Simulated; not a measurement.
# Al8O: geometry relaxation (part 1 of 2)

Al8O (slab, 9 atoms in the cell), computed with DFT PBEsol, scalar-relativistic, plane waves, PAW, no spin polarisation.

The structure derives from a Materials Project entry. The input holds or restrains some coordinates. It belongs to a series of runs on one base structure; here: O put at a top Al site.

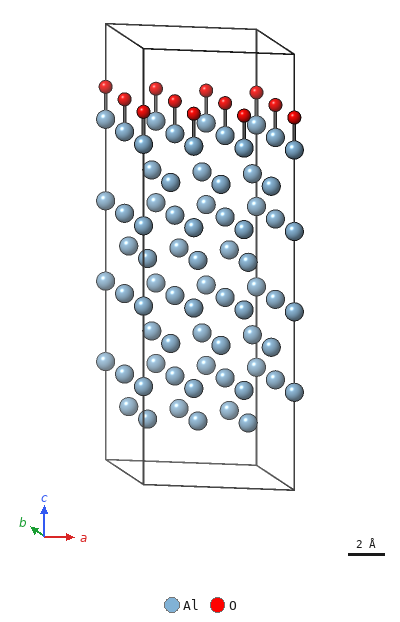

*The starting structure (ball-and-stick view of the 3 × 2 repeat of the cell, with the vacuum cut short, seen slightly off an axis). An atom can appear more than once, as a periodic image.*

### The input
```yaml
crystal:
  lattice:
    - [2.8362844922, 0.0, 0.0]
    - [-1.4181422461, 2.4562944226, 0.0]
    - [0.0, 0.0, 35.3137615421]
  atoms:
    - { symbol: Al, position: [0.3333333333, 0.6666666667, 0.2406993656] }
    - { symbol: Al, position: [0.0, 0.0, 0.3066945262] }
    - { symbol: Al, position: [0.6666666667, 0.3333333333, 0.3726896867] }
    - { symbol: Al, position: [0.0, 0.0, 0.4386848473] }
    - { symbol: Al, position: [0.3333333333, 0.6666666667, 0.5041562492] }
    - { symbol: Al, position: [0.0, 0.0, 0.5704373706] }
    - { symbol: Al, position: [0.6666666667, 0.3333333333, 0.6367922409] }
    - { symbol: Al, position: [0.0, 0.0, 0.7041304592] }
    - { symbol: O, position: [0.0, 0.0, 0.7573674953] }
basis:
  ecutwfc: 420
kpoints:
  mp_grid: { grid: [12, 12, 1] }
hamiltonian:
  xc: pbesol
scf:
  occupations: { method: gaussian, width: 0.1 }
output:
  forces: true
  eigenvalues: true
  write_density: true
  write_potential: true
  elf: true
  volumetric_format: npy
relax:
  adjacent_minimum: "off"
  f_tol: 0.03
  max_steps: 70
  constraints: [{ sites: [0, 1, 2, 3] }]
efield:
  axis: 3
  dipole_correction: true
  ramp_width: 0.04
```

Machine: 2 threads of Intel Xeon @ 2.70GHz, 189 GiB of memory available, shared host.

Launch command:
```bash
dft run input.yaml --threads 2 --pin off --max-ram 5120MiB --backend cpu --events-out ev --progress --plain --runs-dir out
```

### Log
```
Engine: dft, x86_64-unknown-linux-gnu
Pseudopotentials: kind: paw
Pseudopotential: Al, paw, valence charge 3, recommended cutoff 420 eV (normal), Al.paw
Pseudopotential: O, paw, valence charge 6, recommended cutoff 420 eV (normal), O.paw
Functional definition: PBEsol
  exchange = pbesol_x
  correlation = pbesol_c
Crystal: 9 atoms, lattice volume = 246.022 Å³
Basis set: ecut = 420 eV, 4871 PW (Γ), exchange–correlation on 40×40×480 points (8 copies of the dense FFT grid, shifted against one another)
Bands: 24, of which v1, the nominal top of the filled ones, is band 15 counted from 1 (14 counted from 0)
Symmetry: 6 space group operations
Space group: P3m1 (ITA 156), of the structure as read, at distance tolerance 6.3e-5 Å
k-points: 19 of 144 (time reversal used)
Non-local potential: Al, projectors of the file, l = 0: 2, l = 1: 2, l = 2: 1
Non-local potential: O, projectors of the file, l = 0: 2, l = 1: 2, l = 2: 1
PAW form: soft (Blöchl's): semilocal exchange-correlation on the pseudo side does not see the compensation charge
PAW frozen core: Al, regenerated for the run's functional, and the local potential with it (the file was generated under x = pbe(κ = 0.804, μ = 0.2195149727645171), c = pbe(β = 0.06672455060314922))
PAW frozen core: O, regenerated for the run's functional, and the local potential with it (the file was generated under x = pbe(κ = 0.804, μ = 0.2195149727645171), c = pbe(β = 0.06672455060314922))
PAW one-centre angular grid: Al, 110 points (default); XC on 64 Gauss nodes
PAW one-centre angular grid: O, 110 points (default); XC on 64 Gauss nodes
Initial density: superposition of atomic densities (neutral atoms: chi_scale 0, normalization atom), corrected by the library's trained network
Initial wavefunctions: pseudopotential atomic-orbital guess
Functional: x = pbesol(κ = 0.804, μ = 0.12345679012345678), c = pbesol(β = 0.046)
SCF iter   1: F=—  HF=-4753.556186 eV  |F-HF|=—  |Δ(HF+E_count)|=         —  Δρ=5.86e-3  dr2=6.68e-1  ethr=1.77e-3  p=-0.193 e·Å  D=-1.42e-1 V/Å  ΔV_dip=5.01 eV  dr2_dipole=1.57e-1  V_vac-E_F(+/−)=9.15/4.14 eV  ⟨swp⟩=10.0  Hψ=3391  notcnv=0  defer=5
efield: sawtooth ramp at fractional position 0.9790 (placed from the atoms, in the widest stretch of the axis that holds none; the zero of the levels goes with the place), width 0.0400; the density the first Hamiltonian is built on has a dipole p = -0.193 e·Å; the dipole correction subtracts the counter field D = -1.42e-1 V/Å, which shifts the + side's vacuum level by +5.01 eV against the − side's; the planar-averaged density in the ramp window peaks in size at 1.1e-5 e/Å³
preconditioner: auto → LDOS  [metal: Δε(μ)=0.003 eV  Ē_g=7.364 eV  σ=0.100 eV  W_gap=0.02  n_scr=20 (ndim 8)  ℏωp=12.9 eV  f_vac=0.379  D(μ)=6.53/eV (n_scr^D=24)  β→1.0]
SCF iter   2: F=—  HF=-4753.535394 eV  |F-HF|=—  |Δ(HF+E_count)|=   2.08e-2  Δρ=1.58e-3  dr2=8.44e-3  ethr=1.77e-3  p=-0.204 e·Å  D=-1.50e-1 V/Å  ΔV_dip=5.31 eV  dr2_dipole=1.02e-3  V_vac-E_F(+/−)=9.42/4.11 eV  ⟨swp⟩=1.6  Hψ=644  notcnv=0  defer=19
SCF iter   3: F=—  HF=-4753.538568 eV  |F-HF|=—  |Δ(HF+E_count)|=   3.17e-3  Δρ=7.97e-4  dr2=1.69e-2  ethr=2.81e-5  p=-0.206 e·Å  D=-1.52e-1 V/Å  ΔV_dip=5.35 eV  dr2_dipole=9.81e-3  V_vac-E_F(+/−)=9.48/4.13 eV  ⟨swp⟩=2.2  Hψ=768  notcnv=0  defer=25
SCF iter   4: F=—  HF=-4753.538596 eV  |F-HF|=—  |Δ(HF+E_count)|=   2.81e-5  Δρ=2.70e-4  dr2=7.32e-4  ethr=2.81e-5  p=-0.207 e·Å  D=-1.52e-1 V/Å  ΔV_dip=5.37 eV  dr2_dipole=4.44e-4  V_vac-E_F(+/−)=9.50/4.13 eV  ⟨swp⟩=1.2  Hψ=428  notcnv=0  defer=24
iter 5 did not close the SCF: its close was put off for the readings that it lacked (scf_convergence_deferred on its scf_iter line)
SCF iter   5: F=-4753.538631 eV  HF=-4753.538628 eV  |F-HF|=3.04e-6  |Δ(HF+E_count)|=   3.20e-5  Δρ=4.16e-5  dr2=1.14e-5  ethr=2.44e-6  p=-0.207 e·Å  D=-1.52e-1 V/Å  ΔV_dip=5.37 eV  dr2_dipole=1.82e-6  V_vac-E_F(+/−)=9.50/4.13 eV  ⟨swp⟩=1.6  Hψ=461  notcnv=0  defer=24
SCF iter   6: F=-4753.538643 eV  HF=-4753.538646 eV  |F-HF|=3.43e-6  |Δ(HF+E_count)|=   1.84e-5  Δρ=2.77e-5  dr2=4.14e-6  ethr=3.80e-8  p=-0.207 e·Å  D=-1.52e-1 V/Å  ΔV_dip=5.37 eV  dr2_dipole=5.57e-7  V_vac-E_F(+/−)=9.50/4.13 eV  ⟨swp⟩=23.9  Hψ=5590  notcnv=0
SCF 1 converged in 6 iterations: F = -4753.538643 eV  dr2 = 4.14e-6
  greatest PAW one-centre occupation: 0.885 electrons in one spin orbital (limit 2), on the O atom at site 8 (counted from 0), in its partial waves of l = 0
relax step   1: F+E_penalty+E_count = -4753.53864306 eV  Δ(F+E_penalty+E_count) = +0.000e0 eV  max|allowed force component| = 2.951e0 eV/Å  Δτ_max = 0.0000 Å  (6 SCF iters, dr2 threshold 2.25e-5 eV, accepted)
Initial density: handed on by an earlier stage of this run
Initial wavefunctions: those handed on with the density
SCF iter   1: F=—  HF=-4753.939555 eV  |F-HF|=—  |Δ(HF+E_count)|=         —  Δρ=2.54e-2  dr2=1.89e1  ethr=3.10e-3  p=-0.207 e·Å  D=-1.52e-1 V/Å  ΔV_dip=5.37 eV  dr2_dipole=1.43e1  V_vac-E_F(+/−)=9.67/4.29 eV  ⟨swp⟩=3.7  Hψ=1458  notcnv=0  defer=39
efield: sawtooth ramp at fractional position 0.9790 (handed on by an earlier solve), width 0.0400; the density the first Hamiltonian is built on has a dipole p = -0.207 e·Å; the dipole correction subtracts the counter field D = -1.52e-1 V/Å, which shifts the + side's vacuum level by +5.37 eV against the − side's; the planar-averaged density in the ramp window peaks in size at 1.1e-6 e/Å³
preconditioner: auto → LDOS  [metal: Δε(μ)=0.024 eV  Ē_g=7.011 eV  σ=0.100 eV  W_gap=0.13  n_scr=20 (ndim 8)  ℏωp=12.7 eV  f_vac=0.384  D(μ)=5.71/eV (n_scr^D=22)  β→1.0]
SCF iter   2: F=—  HF=-4753.774269 eV  |F-HF|=—  |Δ(HF+E_count)|=   1.65e-1  Δρ=6.09e-3  dr2=4.67e-1  ethr=3.10e-3  p=-0.214 e·Å  D=-1.57e-1 V/Å  ΔV_dip=5.56 eV  dr2_dipole=2.20e-1  V_vac-E_F(+/−)=9.69/4.13 eV  ⟨swp⟩=1.8  Hψ=673  notcnv=0  defer=39
SCF iter   3: F=—  HF=-4753.789469 eV  |F-HF|=—  |Δ(HF+E_count)|=   1.52e-2  Δρ=1.26e-3  dr2=4.37e-2  ethr=1.56e-3  p=-0.213 e·Å  D=-1.57e-1 V/Å  ΔV_dip=5.54 eV  dr2_dipole=2.98e-2  V_vac-E_F(+/−)=9.69/4.15 eV  ⟨swp⟩=2.2  Hψ=627  notcnv=0  defer=41
SCF iter   4: F=—  HF=-4753.788114 eV  |F-HF|=—  |Δ(HF+E_count)|=   1.36e-3  Δρ=4.38e-4  dr2=7.77e-3  ethr=1.46e-4  p=-0.211 e·Å  D=-1.55e-1 V/Å  ΔV_dip=5.49 eV  dr2_dipole=5.77e-3  V_vac-E_F(+/−)=9.63/4.14 eV  ⟨swp⟩=1.4  Hψ=557  notcnv=0  defer=41
SCF iter   5: F=-4753.788134 eV  HF=-4753.788211 eV  |F-HF|=7.73e-5  |Δ(HF+E_count)|=   9.77e-5  Δρ=8.13e-5  dr2=5.76e-5  ethr=3.33e-7  p=-0.210 e·Å  D=-1.55e-1 V/Å  ΔV_dip=5.46 eV  dr2_dipole=2.88e-5  V_vac-E_F(+/−)=9.60/4.13 eV  ⟨swp⟩=27.1  Hψ=6498  notcnv=0
SCF 2 converged in 5 iterations: F = -4753.788134 eV  dr2 = 5.76e-5
relax step   2: F+E_penalty+E_count = -4753.78813390 eV  Δ(F+E_penalty+E_count) = -2.495e-1 eV  max|allowed force component| = 2.164e0 eV/Å  Δτ_max = 0.1938 Å  (5 SCF iters, dr2 threshold 1.00e-4 eV, accepted)
SCF iter   1: F=—  HF=-4754.439690 eV  |F-HF|=—  |Δ(HF+E_count)|=         —  Δρ=3.61e-2  dr2=2.85e1  ethr=3.10e-3  p=-0.210 e·Å  D=-1.55e-1 V/Å  ΔV_dip=5.46 eV  dr2_dipole=2.01e1  V_vac-E_F(+/−)=9.78/4.32 eV  ⟨swp⟩=3.7  Hψ=1532  notcnv=0  defer=19
efield: sawtooth ramp at fractional position 0.9790 (handed on by an earlier solve), width 0.0400; the density the first Hamiltonian is built on has a dipole p = -0.210 e·Å; the dipole correction subtracts the counter field D = -1.55e-1 V/Å, which shifts the + side's vacuum level by +5.46 eV against the − side's; the planar-averaged density in the ramp window peaks in size at 2.5e-6 e/Å³
preconditioner: auto → LDOS  [metal: Δε(μ)=0.086 eV  Ē_g=6.855 eV  σ=0.100 eV  W_gap=0.46  n_scr=20 (ndim 8)  ℏωp=12.5 eV  f_vac=0.389  D(μ)=3.77/eV (n_scr^D=18)  β→1.0]
SCF iter   2: F=—  HF=-4757.644725 eV  |F-HF|=—  |Δ(HF+E_count)|=    3.21e0  Δρ=1.10e-1  dr2=3.90e2  ethr=3.10e-3  p=-0.293 e·Å  D=-2.16e-1 V/Å  ΔV_dip=7.62 eV  dr2_dipole=2.80e2  V_vac-E_F(+/−)=10.92/3.30 eV  ⟨swp⟩=3.3  Hψ=1131  notcnv=0  defer=48  recentre
SCF iter   3: F=—  HF=-4754.069702 eV  |F-HF|=—  |Δ(HF+E_count)|=    3.58e0  Δρ=2.81e-2  dr2=2.12e1  ethr=3.10e-3  p=-0.214 e·Å  D=-1.58e-1 V/Å  ΔV_dip=5.57 eV  dr2_dipole=1.52e1  V_vac-E_F(+/−)=9.87/4.30 eV  ⟨swp⟩=2.3  Hψ=1029  notcnv=0  defer=41
SCF iter   4: F=—  HF=-4753.860829 eV  |F-HF|=—  |Δ(HF+E_count)|=   2.09e-1  Δρ=1.68e-2  dr2=6.04e0  ethr=3.10e-3  p=-0.222 e·Å  D=-1.63e-1 V/Å  ΔV_dip=5.76 eV  dr2_dipole=4.25e0  V_vac-E_F(+/−)=9.81/4.05 eV  ⟨swp⟩=1.9  Hψ=644  notcnv=0  defer=39
SCF iter   5: F=—  HF=-4753.817551 eV  |F-HF|=—  |Δ(HF+E_count)|=   4.33e-2  Δρ=4.02e-3  dr2=8.32e-2  ethr=3.10e-3  p=-0.229 e·Å  D=-1.68e-1 V/Å  ΔV_dip=5.94 eV  dr2_dipole=4.39e-2  V_vac-E_F(+/−)=10.04/4.10 eV  ⟨swp⟩=1.2  Hψ=570  notcnv=0  defer=39
SCF iter   6: F=—  HF=-4753.815659 eV  |F-HF|=—  |Δ(HF+E_count)|=   1.89e-3  Δρ=5.03e-3  dr2=4.33e-1  ethr=2.77e-4  p=-0.224 e·Å  D=-1.65e-1 V/Å  ΔV_dip=5.82 eV  dr2_dipole=3.02e-1  V_vac-E_F(+/−)=9.95/4.14 eV  ⟨swp⟩=1.9  Hψ=554  notcnv=0  defer=42
SCF iter   7: F=—  HF=-4753.811584 eV  |F-HF|=—  |Δ(HF+E_count)|=   4.08e-3  Δρ=5.67e-4  dr2=9.83e-3  ethr=2.77e-4  p=-0.224 e·Å  D=-1.65e-1 V/Å  ΔV_dip=5.81 eV  dr2_dipole=8.03e-3  V_vac-E_F(+/−)=9.93/4.12 eV  ⟨swp⟩=1.2  Hψ=447  notcnv=0  defer=42
SCF iter   8: F=—  HF=-4753.811410 eV  |F-HF|=—  |Δ(HF+E_count)|=   1.74e-4  Δρ=6.10e-4  dr2=8.59e-3  ethr=3.28e-5  p=-0.223 e·Å  D=-1.64e-1 V/Å  ΔV_dip=5.80 eV  dr2_dipole=6.44e-3  V_vac-E_F(+/−)=9.92/4.12 eV  ⟨swp⟩=1.8  Hψ=586  notcnv=0  defer=42
SCF iter   9: F=—  HF=-4753.811365 eV  |F-HF|=—  |Δ(HF+E_count)|=   4.51e-5  Δρ=3.08e-4  dr2=2.19e-3  ethr=2.86e-5  p=-0.223 e·Å  D=-1.64e-1 V/Å  ΔV_dip=5.79 eV  dr2_dipole=1.51e-3  V_vac-E_F(+/−)=9.91/4.13 eV  ⟨swp⟩=1.1  Hψ=425  notcnv=0  defer=42
SCF iter  10: F=—  HF=-4753.811347 eV  |F-HF|=—  |Δ(HF+E_count)|=   1.79e-5  Δρ=1.31e-4  dr2=3.14e-4  ethr=7.29e-6  p=-0.223 e·Å  D=-1.64e-1 V/Å  ΔV_dip=5.78 eV  dr2_dipole=2.09e-4  V_vac-E_F(+/−)=9.91/4.13 eV  ⟨swp⟩=1.4  Hψ=458  notcnv=0  defer=42
SCF iter  11: F=-4753.811327 eV  HF=-4753.811345 eV  |F-HF|=1.83e-5  |Δ(HF+E_count)|=   2.28e-6  Δρ=3.03e-5  dr2=1.17e-5  ethr=3.33e-7  p=-0.223 e·Å  D=-1.64e-1 V/Å  ΔV_dip=5.78 eV  dr2_dipole=7.18e-6  V_vac-E_F(+/−)=9.91/4.13 eV  ⟨swp⟩=24.7  Hψ=5276  notcnv=0
SCF 3 converged in 11 iterations: F = -4753.811327 eV  dr2 = 1.17e-5
  greatest PAW one-centre occupation: 0.888 electrons in one spin orbital (limit 2), on the O atom at site 8 (counted from 0), in its partial waves of l = 0
relax step   3: F+E_penalty+E_count = -4753.81132654 eV  Δ(F+E_penalty+E_count) = -2.319e-2 eV  max|allowed force component| = 2.938e0 eV/Å  Δτ_max = 0.1928 Å  (11 SCF iters, dr2 threshold 1.00e-4 eV, accepted)
SCF iter   1: F=—  HF=-4754.153474 eV  |F-HF|=—  |Δ(HF+E_count)|=         —  Δρ=3.39e-2  dr2=2.96e1  ethr=3.10e-3  p=-0.223 e·Å  D=-1.64e-1 V/Å  ΔV_dip=5.78 eV  dr2_dipole=2.01e1  V_vac-E_F(+/−)=9.70/3.92 eV  ⟨swp⟩=3.5  Hψ=1273  notcnv=0  defer=46
efield: sawtooth ramp at fractional position 0.9790 (handed on by an earlier solve), width 0.0400; the density the first Hamiltonian is built on has a dipole p = -0.223 e·Å; the dipole correction subtracts the counter field D = -1.64e-1 V/Å, which shifts the + side's vacuum level by +5.78 eV against the − side's; the planar-averaged density in the ramp window peaks in size at 1.1e-6 e/Å³
preconditioner: auto → LDOS  [metal: Δε(μ)=0.029 eV  Ē_g=7.431 eV  σ=0.100 eV  W_gap=0.16  n_scr=20 (ndim 8)  ℏωp=13.0 eV  f_vac=0.389  D(μ)=4.73/eV (n_scr^D=20)  β→1.0]
SCF iter   2: F=—  HF=-4753.901005 eV  |F-HF|=—  |Δ(HF+E_count)|=   2.52e-1  Δρ=7.69e-3  dr2=1.32e0  ethr=3.10e-3  p=-0.214 e·Å  D=-1.57e-1 V/Å  ΔV_dip=5.56 eV  dr2_dipole=9.95e-1  V_vac-E_F(+/−)=9.63/4.07 eV  ⟨swp⟩=1.9  Hψ=723  notcnv=0  defer=49
SCF iter   3: F=—  HF=-4753.934259 eV  |F-HF|=—  |Δ(HF+E_count)|=   3.33e-2  Δρ=2.82e-3  dr2=9.16e-2  ethr=3.10e-3  p=-0.215 e·Å  D=-1.58e-1 V/Å  ΔV_dip=5.59 eV  dr2_dipole=4.97e-2  V_vac-E_F(+/−)=9.68/4.09 eV  ⟨swp⟩=1.5  Hψ=437  notcnv=0  defer=49
SCF iter   4: F=—  HF=-4753.927144 eV  |F-HF|=—  |Δ(HF+E_count)|=   7.11e-3  Δρ=8.64e-4  dr2=1.08e-2  ethr=3.05e-4  p=-0.218 e·Å  D=-1.61e-1 V/Å  ΔV_dip=5.67 eV  dr2_dipole=6.89e-3  V_vac-E_F(+/−)=9.78/4.11 eV  ⟨swp⟩=1.9  Hψ=756  notcnv=0  defer=49
SCF iter   5: F=—  HF=-4753.927432 eV  |F-HF|=—  |Δ(HF+E_count)|=   2.88e-4  Δρ=1.23e-4  dr2=1.76e-4  ethr=3.61e-5  p=-0.217 e·Å  D=-1.60e-1 V/Å  ΔV_dip=5.63 eV  dr2_dipole=4.33e-5  V_vac-E_F(+/−)=9.75/4.12 eV  ⟨swp⟩=1.2  Hψ=415  notcnv=0  defer=49
SCF iter   6: F=—  HF=-4753.927504 eV  |F-HF|=—  |Δ(HF+E_count)|=   7.22e-5  Δρ=1.58e-4  dr2=7.85e-5  ethr=3.33e-7  p=-0.217 e·Å  D=-1.59e-1 V/Å  ΔV_dip=5.63 eV  dr2_dipole=8.89e-6  V_vac-E_F(+/−)=9.75/4.13 eV  ⟨swp⟩=25.0  Hψ=5893  notcnv=0
SCF iter   7: F=-4753.927490 eV  HF=-4753.927493 eV  |F-HF|=3.65e-6  |Δ(HF+E_count)|=   1.08e-5  Δρ=3.67e-5  dr2=7.10e-6  ethr=2.62e-7  p=-0.217 e·Å  D=-1.59e-1 V/Å  ΔV_dip=5.63 eV  dr2_dipole=6.93e-7  V_vac-E_F(+/−)=9.75/4.13 eV  ⟨swp⟩=18.6  Hψ=5337  notcnv=0
SCF 4 converged in 7 iterations: F = -4753.927490 eV  dr2 = 7.10e-6
  greatest PAW one-centre occupation: 0.886 electrons in one spin orbital (limit 2), on the O atom at site 8 (counted from 0), in its partial waves of l = 0
relax step   4: F+E_penalty+E_count = -4753.92748957 eV  Δ(F+E_penalty+E_count) = -1.162e-1 eV  max|allowed force component| = 1.269e-1 eV/Å  Δτ_max = 0.0661 Å  (7 SCF iters, dr2 threshold 1.00e-4 eV, accepted)
iter 1 solved again at ethr=1.90e-4 eV; its pass at ethr=3.10e-3 eV (dr2=5.69e-2 eV) is discarded
SCF iter   1: F=—  HF=-4753.928657 eV  |F-HF|=—  |Δ(HF+E_count)|=         —  Δρ=1.67e-3  dr2=5.80e-2  ethr=1.90e-4  p=-0.217 e·Å  D=-1.59e-1 V/Å  ΔV_dip=5.63 eV  dr2_dipole=4.62e-2  V_vac-E_F(+/−)=9.76/4.14 eV  ⟨swp⟩=1.0  Hψ=1466  notcnv=0  defer=46
efield: sawtooth ramp at fractional position 0.9790 (handed on by an earlier solve), width 0.0400; the density the first Hamiltonian is built on has a dipole p = -0.217 e·Å; the dipole correction subtracts the counter field D = -1.59e-1 V/Å, which shifts the + side's vacuum level by +5.63 eV against the − side's; the planar-averaged density in the ramp window peaks in size at 1.6e-6 e/Å³
preconditioner: auto → LDOS  [metal: Δε(μ)=0.063 eV  Ē_g=7.298 eV  σ=0.100 eV  W_gap=0.34  n_scr=20 (ndim 8)  ℏωp=12.9 eV  f_vac=0.389  D(μ)=6.27/eV (n_scr^D=24)  β→1.0]
SCF iter   2: F=—  HF=-4753.927984 eV  |F-HF|=—  |Δ(HF+E_count)|=   6.74e-4  Δρ=3.06e-4  dr2=4.42e-4  ethr=1.90e-4  p=-0.217 e·Å  D=-1.59e-1 V/Å  ΔV_dip=5.62 eV  dr2_dipole=7.11e-6  V_vac-E_F(+/−)=9.75/4.13 eV  ⟨swp⟩=1.2  Hψ=415  notcnv=0  defer=46
SCF iter   3: F=—  HF=-4753.927897 eV  |F-HF|=—  |Δ(HF+E_count)|=   8.63e-5  Δρ=8.39e-5  dr2=1.52e-4  ethr=1.47e-6  p=-0.217 e·Å  D=-1.60e-1 V/Å  ΔV_dip=5.64 eV  dr2_dipole=1.07e-4  V_vac-E_F(+/−)=9.76/4.13 eV  ⟨swp⟩=2.9  Hψ=875  notcnv=0  defer=46
SCF iter   4: F=—  HF=-4753.927894 eV  |F-HF|=—  |Δ(HF+E_count)|=   3.77e-6  Δρ=4.42e-5  dr2=5.35e-5  ethr=5.06e-7  p=-0.217 e·Å  D=-1.60e-1 V/Å  ΔV_dip=5.63 eV  dr2_dipole=3.84e-5  V_vac-E_F(+/−)=9.76/4.12 eV  ⟨swp⟩=1.0  Hψ=410  notcnv=0  defer=46
SCF iter   5: F=—  HF=-4753.927895 eV  |F-HF|=—  |Δ(HF+E_count)|=   1.07e-6  Δρ=1.13e-5  dr2=2.23e-6  ethr=1.78e-7  p=-0.217 e·Å  D=-1.59e-1 V/Å  ΔV_dip=5.63 eV  dr2_dipole=1.58e-6  V_vac-E_F(+/−)=9.75/4.12 eV  ⟨swp⟩=1.3  Hψ=419  notcnv=0  defer=46
SCF iter   6: F=-4753.927895 eV  HF=-4753.927895 eV  |F-HF|=1.72e-7  |Δ(HF+E_count)|=   5.96e-7  Δρ=6.64e-6  dr2=2.18e-7  ethr=3.36e-9  p=-0.217 e·Å  D=-1.59e-1 V/Å  ΔV_dip=5.63 eV  dr2_dipole=2.57e-8  V_vac-E_F(+/−)=9.75/4.12 eV  ⟨swp⟩=21.7  Hψ=4810  notcnv=0
SCF 5 converged in 6 iterations: F = -4753.927895 eV  dr2 = 2.18e-7
  Residual-converged pass: ⟨swp⟩=1.0  Hψ=532  notcnv=0  max |occ|·‖R‖ = 7.0e-9 eV (tolerance 1.0e-8 eV)  dr2=2.18e-7  dr2_onsite=5.47e-9  max |Δocc| = 8.4e-11
relax step   5: F+E_penalty+E_count = -4753.92789504 eV  Δ(F+E_penalty+E_count) = -4.055e-4 eV  max|allowed force component| = 1.348e-2 eV/Å  Δτ_max = 0.0157 Å  (6 SCF iters, dr2 threshold 1.01e-6 eV, accepted)
iter 1 solved again at ethr=1.15e-9 eV; its pass at ethr=3.10e-3 eV (dr2=3.45e-7 eV) is discarded
SCF iter   1: F=—  HF=-4753.927932 eV  |F-HF|=—  |Δ(HF+E_count)|=         —  Δρ=7.06e-6  dr2=3.49e-7  ethr=1.15e-9  p=-0.217 e·Å  D=-1.59e-1 V/Å  ΔV_dip=5.63 eV  dr2_dipole=1.94e-7  V_vac-E_F(+/−)=9.75/4.12 eV  ⟨swp⟩=1.0  Hψ=1368  notcnv=0
efield: sawtooth ramp at fractional position 0.9790 (handed on by an earlier solve), width 0.0400; the density the first Hamiltonian is built on has a dipole p = -0.217 e·Å; the dipole correction subtracts the counter field D = -1.59e-1 V/Å, which shifts the + side's vacuum level by +5.63 eV against the − side's; the planar-averaged density in the ramp window peaks in size at 1.5e-6 e/Å³
preconditioner: auto → LDOS  [metal: Δε(μ)=0.063 eV  Ē_g=7.295 eV  σ=0.100 eV  W_gap=0.34  n_scr=20 (ndim 8)  ℏωp=12.9 eV  f_vac=0.389  D(μ)=6.17/eV (n_scr^D=22)  β→1.0]
SCF iter   2: F=-4753.927895 eV  HF=-4753.927895 eV  |F-HF|=3.31e-8  |Δ(HF+E_count)|=   3.71e-5  Δρ=5.03e-6  dr2=9.76e-8  ethr=3.33e-10  p=-0.217 e·Å  D=-1.59e-1 V/Å  ΔV_dip=5.63 eV  dr2_dipole=5.02e-8  V_vac-E_F(+/−)=9.75/4.12 eV  ⟨swp⟩=12.0  Hψ=4140  notcnv=0
SCF 6 converged in 2 iterations: F = -4753.927895 eV  dr2 = 9.76e-8
relax step   6: F+E_penalty+E_count = -4753.92789510 eV  Δ(F+E_penalty+E_count) = -5.340e-8 eV  max|allowed force component| = 1.334e-2 eV/Å  Δτ_max = 0.0000 Å  (2 SCF iters, accepted)
```

The PBEsol relaxation behind this (9 atoms in its input) needed 48 s (wall time) on 2 threads of Intel Xeon at 2.7 GHz. The machine was shared with other jobs. The program was a development build.
